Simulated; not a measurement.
## Geometry relaxation of AlRu

System: AlRu (Pm-3m, 2 atoms in the cell).
Method: DFT PBEsol, scalar-relativistic, plane waves, PAW, no spin polarisation.

The structure derives from a Materials Project entry. It belongs to a series of runs on one base structure; here: relaxed at 4 GPa. Figures and captions count atoms from 1; the log counts them from 0 in places.

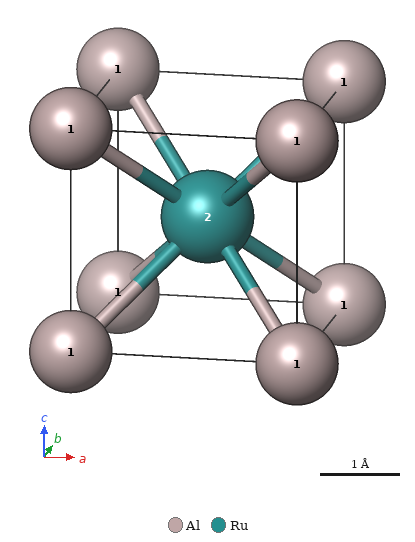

Fig. 1: The structure as given in the input (ball-and-stick view of the cell of the calculation, seen slightly off an axis; atoms are numbered from 1 in the order of the input).

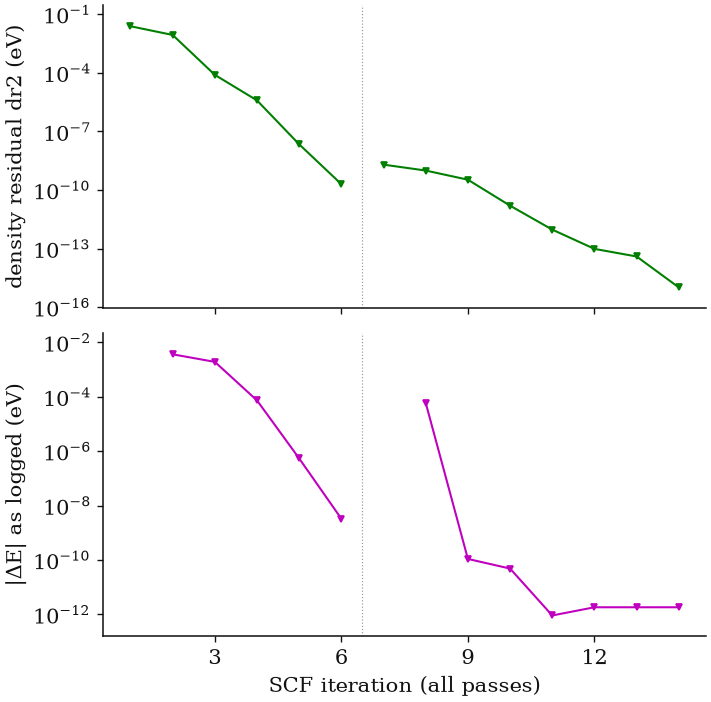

Fig. 2: Convergence of the self-consistent field: density residual dr2 and size of the energy change against the SCF iteration. The dotted lines part the SCF passes of the relaxation: geometry steps, rejected trials and re-solves on a re-selected basis. The passes take 6 and 8 iterations.

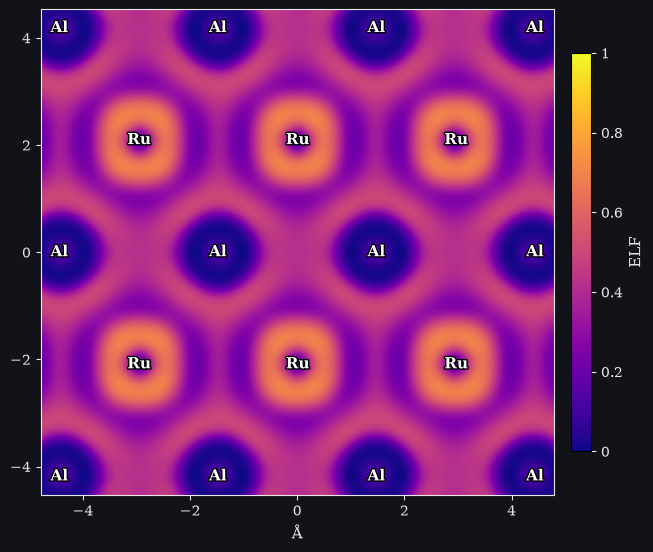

Fig. 3: Electron localisation function on the (101̄) plane of the conventional cell. Al–Ru (2.56 Å): the ELF is about 0.40 at the midpoint (no localised pair between them). The strong features right at Ru lie inside the PAW spheres (semicore, d or f shells) and say nothing about bonding. The fields are those of the smooth PAW valence density.

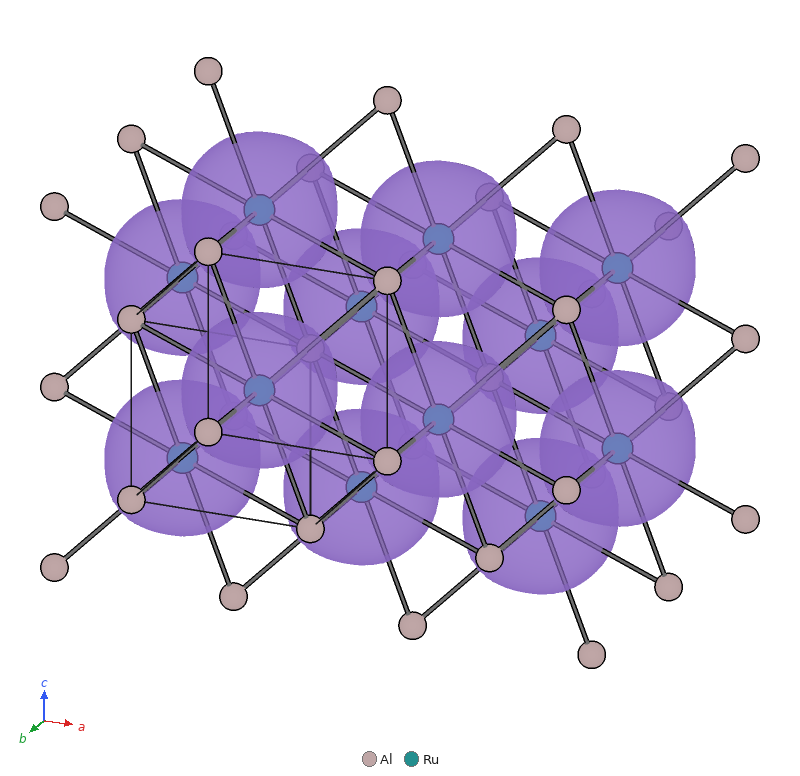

Fig. 4: Isosurface of the valence charge density (pseudo) at 0.4 e/Å³ (purple), seen at an oblique angle. Sticks mark near contacts. The outline is the cell set on symmetry axes. At this value the density breaks into separate islands; it holds about 75 % of the electrons treated as valence (semicore included). It is pinched off along the Al–Ru (2.56 Å) contacts. On the grid the lowest density along these lines, outside the cores, is 0.27 e/Å³ (Al–Ru, 2.56 Å).

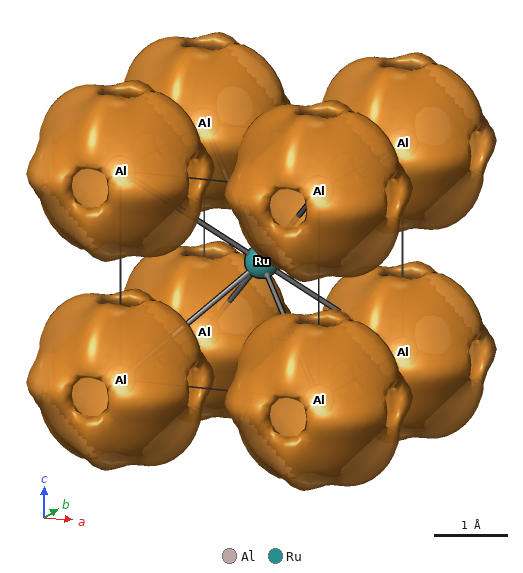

Fig. 5: Isosurface of the electron localisation function at 0.45 (orange), seen slightly off an axis. Core shells and regions of very low density are left out. Sticks mark near contacts. The outline is the cell set on symmetry axes. Profiles from the grid: Al–Ru (2.56 Å): the ELF is about 0.40 at the midpoint; no shared electron pair.

These pictures come from the run below.

Input:
```yaml
crystal:
  lattice:
    - [2.9587851869, 0.0, 0.0]
    - [0.0, 2.9587851869, 0.0]
    - [0.0, 0.0, 2.9587851869]
  atoms:
    - { symbol: Al, position: [0.0, 0.0, 0.0] }
    - { symbol: Ru, position: [0.5, 0.5, 0.5] }
basis:
  ecutwfc: 420
kpoints:
  mp_grid: { grid: [14, 14, 14] }
hamiltonian:
  xc: pbesol
scf:
  occupations: { method: gaussian, width: 0.1 }
output:
  forces: true
  stress: true
  eigenvalues: true
  write_density: true
  write_potential: true
  elf: true
  volumetric_format: npy
relax:
  adjacent_minimum: "off"
  f_tol: 0.008
  max_steps: 50
  cell: { stress_tol: 0.08, p_target: 4.0 }
```

Launch command:
```bash
dft run input.yaml --threads 1 --pin off --max-ram 2560MiB --backend cpu --events-out ev --progress --plain --runs-dir out
```

Output:
```
Engine: dft, aarch64-unknown-linux-gnu
Pseudopotentials: kind: paw
Pseudopotential: Al, paw, valence charge 3, recommended cutoff 420 eV (normal), Al.paw
Pseudopotential: Ru, paw, valence charge 16, recommended cutoff 420 eV (normal), Ru.paw
Functional definition: PBEsol
  exchange = pbesol_x
  correlation = pbesol_c
Crystal: 2 atoms, lattice volume = 25.902 Å³
Basis set: ecut = 420 eV, 485 PW (Γ), exchange–correlation on 40×40×40 points (8 copies of the dense FFT grid, shifted against one another)
Bands: 14, of which v1, the nominal top of the filled ones, is band 10 counted from 1 (9 counted from 0)
Symmetry: 48 space group operations
Space group: Pm-3m (ITA 221), of the structure as read, at distance tolerance 3.0e-5 Å
k-points: 120 of 2744
Non-local potential: Al, projectors of the file, l = 0: 2, l = 1: 2, l = 2: 1
Non-local potential: Ru, projectors of the file, l = 0: 3, l = 1: 2, l = 2: 2, l = 3: 1
PAW form: soft (Blöchl's): semilocal exchange-correlation on the pseudo side does not see the compensation charge
PAW frozen core: Al, regenerated for the run's functional, and the local potential with it (the file was generated under x = pbe(κ = 0.804, μ = 0.2195149727645171), c = pbe(β = 0.06672455060314922))
PAW frozen core: Ru, regenerated for the run's functional, and the local potential with it (the file was generated under x = pbe(κ = 0.804, μ = 0.2195149727645171), c = pbe(β = 0.06672455060314922))
PAW one-centre angular grid: Al, 110 points (default); XC on 64 Gauss nodes
PAW one-centre angular grid: Ru, 590 points (default); XC on 64 Gauss nodes
Initial density: superposition of atomic densities (neutral atoms: chi_scale 0, normalization atom), corrected by the library's trained network
Initial wavefunctions: pseudopotential atomic-orbital guess
Functional: x = pbesol(κ = 0.804, μ = 0.12345679012345678), c = pbesol(β = 0.046)
SCF iter   1: F=—  HF=-6342.305123 eV  |F-HF|=—  |Δ(HF+E_count)|=         —  Δρ=9.26e-3  dr2=2.40e-2  ethr=1.77e-3  ⟨swp⟩=5.0  Hψ=8962  notcnv=0
preconditioner: auto → none  [metal: Δε(μ)=0.025 eV  Ē_g=9.146 eV  σ=0.100 eV  W_gap=0.14  n_scr=6 (ndim 8)  ℏωp=24.2 eV  f_vac=0.000  D(μ)=1.76/eV (n_scr^D=18)  sad-step TF]
SCF iter   2: F=—  HF=-6342.301487 eV  |F-HF|=—  |Δ(HF+E_count)|=   3.64e-3  Δρ=5.21e-3  dr2=8.60e-3  ethr=1.26e-4  ⟨swp⟩=1.1  Hψ=2654  notcnv=0
SCF iter   3: F=—  HF=-6342.299569 eV  |F-HF|=—  |Δ(HF+E_count)|=   1.92e-3  Δρ=5.68e-4  dr2=7.81e-5  ethr=4.53e-5  ⟨swp⟩=2.4  Hψ=2445  notcnv=0
SCF iter   4: F=—  HF=-6342.299495 eV  |F-HF|=—  |Δ(HF+E_count)|=   7.34e-5  Δρ=1.34e-4  dr2=3.85e-6  ethr=4.11e-7  ⟨swp⟩=2.0  Hψ=2403  notcnv=0
iter 5 did not close the SCF: its close was put off for the readings that it lacked (scf_convergence_deferred on its scf_iter line)
SCF iter   5: F=-6342.299495 eV  HF=-6342.299495 eV  |F-HF|=1.21e-8  |Δ(HF+E_count)|=   5.40e-7  Δρ=1.18e-5  dr2=2.18e-8  ethr=2.03e-8  ⟨swp⟩=2.5  Hψ=2558  notcnv=0
SCF iter   6: F=-6342.299495 eV  HF=-6342.299495 eV  |F-HF|=1.29e-10  |Δ(HF+E_count)|=   3.27e-9  Δρ=1.23e-6  dr2=1.99e-10  ethr=1.15e-10  ⟨swp⟩=5.2  Hψ=8804  notcnv=0
SCF 1 converged in 6 iterations: F = -6342.299495 eV  dr2 = 1.99e-10
  greatest PAW one-centre occupation: 0.999 electrons in one spin orbital (limit 2), on the Ru atom at site 1 (counted from 0), in its partial waves of l = 0
relax step   1: F+E_penalty+E_count = -6342.29949467 eV  Δ(F+E_penalty+E_count) = +0.000e0 eV  max|allowed force component| = 1.169e-29 eV/Å  Δτ_max = 0.0000 Å  P = +4.036 GPa  Ω = 25.902 Å³  (6 SCF iters, dr2 threshold 1.00e-7 eV, accepted)
Initial density: handed on by an earlier stage of this run
Initial wavefunctions: pseudopotential atomic-orbital guess (no wavefunctions were taken with the density)
iter 1 solved again at ethr=7.92e-9 eV; its pass at ethr=3.10e-3 eV (dr2=1.50e-6 eV) is discarded
SCF iter   1: F=—  HF=-6342.299554 eV  |F-HF|=—  |Δ(HF+E_count)|=         —  Δρ=3.05e-6  dr2=1.99e-9  ethr=7.92e-9  ⟨swp⟩=3.0  Hψ=13426  notcnv=0
preconditioner: auto → none  [metal: Δε(μ)=0.016 eV  Ē_g=9.166 eV  σ=0.100 eV  W_gap=0.09  n_scr=6 (ndim 8)  ℏωp=24.2 eV  f_vac=0.000  D(μ)=1.81/eV (n_scr^D=18)]
SCF iter   2: F=—  HF=-6342.299495 eV  |F-HF|=—  |Δ(HF+E_count)|=   5.95e-5  Δρ=1.91e-6  dr2=9.91e-10  ethr=1.05e-11  ⟨swp⟩=2.2  Hψ=2878  notcnv=0
SCF iter   3: F=—  HF=-6342.299495 eV  |F-HF|=—  |Δ(HF+E_count)|=  1.09e-10  Δρ=1.16e-6  dr2=3.37e-10  ethr=5.21e-12  ⟨swp⟩=1.0  Hψ=1680  notcnv=0
iter 4 did not close the SCF: its close was put off for the readings that it lacked (scf_convergence_deferred on its scf_iter line)
SCF iter   4: F=-6342.299495 eV  HF=-6342.299495 eV  |F-HF|=1.00e-11  |Δ(HF+E_count)|=  4.82e-11  Δρ=2.66e-7  dr2=1.58e-11  ethr=1.77e-12  ⟨swp⟩=1.6  Hψ=1937  notcnv=0
iter 5 did not close the SCF: its close was put off for the readings that it lacked (scf_convergence_deferred on its scf_iter line)
SCF iter   5: F=-6342.299495 eV  HF=-6342.299495 eV  |F-HF|=1.82e-12  |Δ(HF+E_count)|=  9.09e-13  Δρ=6.02e-8  dr2=9.42e-13  ethr=1.00e-12  ⟨swp⟩=1.0  Hψ=1680  notcnv=0
iter 6 did not close the SCF: its close was put off for the readings that it lacked (scf_convergence_deferred on its scf_iter line)
SCF iter   6: F=-6342.299495 eV  HF=-6342.299495 eV  |F-HF|=0.00e0  |Δ(HF+E_count)|=  1.82e-12  Δρ=2.05e-8  dr2=9.73e-14  ethr=1.00e-12  ⟨swp⟩=1.0  Hψ=1680  notcnv=0
iter 7 did not close the SCF: its close was put off for the readings that it lacked (scf_convergence_deferred on its scf_iter line)
SCF iter   7: F=-6342.299495 eV  HF=-6342.299495 eV  |F-HF|=9.09e-13  |Δ(HF+E_count)|=  1.82e-12  Δρ=1.26e-8  dr2=3.97e-14  ethr=1.00e-12  ⟨swp⟩=1.0  Hψ=1680  notcnv=0
SCF iter   8: F=-6342.299495 eV  HF=-6342.299495 eV  |F-HF|=1.82e-12  |Δ(HF+E_count)|=  1.82e-12  Δρ=2.03e-9  dr2=1.04e-15  ethr=1.00e-12  ⟨swp⟩=2.4  Hψ=5153  notcnv=0
SCF 2 converged in 8 iterations: F = -6342.299495 eV  dr2 = 1.04e-15
relax step   2: F+E_penalty+E_count = -6342.29949467 eV  Δ(F+E_penalty+E_count) = -8.731e-11 eV  max|allowed force component| = 5.128e-30 eV/Å  Δτ_max = 0.0000 Å  P = +4.036 GPa  Ω = 25.902 Å³  stress off target by 3.63e-2 GPa  SCF on the basis re-selected at this cell (its energy is not comparable with the rows above)  (8 SCF iters)
basis re-selected at this cell: Δ(F+E_penalty+E_count) = -8.731e-11 eV, ΔP = +0.000 GPa vs the last step (what re-selecting the basis moved, of the pressure what is left beyond the Pulay correction that the steps carried, after the strain that the cell walked since its last selection, with what the two solves' SCF thresholds leave and, on support functions, any second-order correction that the steps lacked; it is no measure of the basis error at this ecutwfc). This SCF's stress stands 3.63e-2 GPa from its target on what of the cell is left free (relax.cell.stress_tol is 8.00e-2 GPa) and its largest allowed force component is 5.13e-30 eV/Å (relax.f_tol is 8.00e-3 eV/Å): within both
SCF converged after 8 iterations
Free energy (F): -6342.299495 eV
Harris-Foulkes:  -6342.299495 eV  (|F-HF|=1.82e-12)
Internal energy: -6342.290431 eV  (E = F + TS)
E sigma→0 (E₀):  -6342.294963 eV
Entropy (-TS):   -0.009064 eV (-4.532 meV/atom)
Fermi energy:    16.642639 eV
--- Per-component energies (eV) ---
  E_band       = -110.559683
  E_kinetic    = 544.870520
  E_local      = -1767.420230  (includes V_loc(G=0)·N_el)
  E_nonlocal   = 356.794697
  E_hartree    = 627.095603
  E_xc         = -231.435589
  E_vxc        = -271.165589  (∫ρ·V_xc dr)
  E_paw        = -3855.520022  (= ΣΔE_a)
  E_vpaw       = -227.830083  (= ΣTr[D̂ρ^β])
  E_aug_tail   = -0.000201  (compensation charges beyond the density's cutoff)
  E_ewald      = -2016.947642
  E_core_change = 0.272435  (= ΣΔE_core)
  E_smearing   = -0.009064  (= −TS)
  E_closure    = 0.000000  (closes the sum)
  Σ components = -6342.299495   (vs F -6342.299495, Δ=0.00e0)
--- Forces (eV/Å), atoms counted from 1 ---
  atom   1  Al    -0.00000000    -0.00000000    -0.00000000
  atom   2  Ru    -0.00000000    -0.00000000    -0.00000000
  max |Σ_I F_I| component: 1.29e-29 eV/Å
--- Stress (GPa, compression-positive) ---
        4.036265      -0.000000       0.000000
        0.000000       4.036265       0.000000
       -0.000000       0.000000       4.036265
  P = ⅓ Tr σ = 4.0363 GPa (40.363 kbar)
--- Band table (eV; the first three rows and the last of 120) ---
  k-point 0: bands = ["-55.0899", "-25.0585", "-25.0585", "-25.0585", "6.7785", "12.8710", "12.8710", "16.8453", "16.8453", "16.8453", "22.8713", "22.8713", "22.8713", "27.7955"]
  k-point 1: bands = ["-55.0890", "-25.0705", "-25.0575", "-25.0575", "6.8794", "12.9071", "12.9094", "16.7150", "16.7150", "16.8582", "22.3862", "23.0755", "23.0755", "27.5539"]
  k-point 2: bands = ["-55.0864", "-25.1040", "-25.0547", "-25.0547", "7.1770", "12.9967", "13.0106", "16.3836", "16.3836", "16.8946", "21.3556", "23.6287", "23.6287", "26.9291"]
  k-point 119: bands = ["-55.0357", "-25.2406", "-25.2406", "-25.2406", "11.8258", "11.8258", "11.8258", "18.3586", "18.3586", "19.4442", "20.8249", "20.8249", "20.8249", "25.5275"]
--- Relaxed structure (1 steps of the walk, 1 accepted, 1 SCFs on fresh bases) ---
  F+E_penalty+E_count = -6342.29949467 eV   max|allowed force component| = 5.128e-30 eV/Å   (the final SCF, on the basis selected at the relaxed cell)
  cell:  # Å, volume = 25.9024 Å³
    - [2.9587851869, 0.0, 0.0]
    - [0.0, 2.9587851869, 0.0]
    - [0.0, 0.0, 2.9587851869]
  atoms:
    - { symbol: Al, position: [0.0, 0.0, 0.0] }
    - { symbol: Ru, position: [0.5, 0.5, 0.5] }
```

Trajectory as extended XYZ (Å, eV, eV/Å), 2 frames, from step=1 to step=2:
```
2
Lattice="2.9588 0.0000 0.0000 0.0000 2.9588 0.0000 0.0000 0.0000 2.9588" Properties=species:S:1:pos:R:3:forces:R:3 step=1 energy=-6342.29950 pressure_GPa=4.04
Al    0.0000    0.0000    0.0000    0.0000   0.0000   0.0000
Ru    1.4794    1.4794    1.4794    0.0000   0.0000   0.0000
2
Lattice="2.9588 0.0000 0.0000 0.0000 2.9588 0.0000 0.0000 0.0000 2.9588" Properties=species:S:1:pos:R:3:forces:R:3 step=2 energy=-6342.29950 pressure_GPa=4.04
Al    0.0000    0.0000    0.0000    0.0000   0.0000   0.0000
Ru    1.4794    1.4794    1.4794    0.0000   0.0000   0.0000
```

Key numbers:

- outcome: converged
- space group (tolerance 0.01 Å): Pm-3m (221)
- electrons treated: 19
- free energy: −6342.2995 eV
- Fermi energy: 16.643 eV
- gap on the k-point mesh: none (metallic)
- pressure: 4.04 GPa
- final volume: 25.90 Å³
- largest force (length of the vector) at the end: under 0.001 eV/Å
- final cell: a = 2.959 Å, b = 2.959 Å, c = 2.959 Å, α = 90.00°, β = 90.00°, γ = 90.00°
- hardware: 1 thread of Arm Neoverse V2, 24 GiB of memory available, shared host
- wall time: 4.9 s
- peak memory: 0.32 GiB
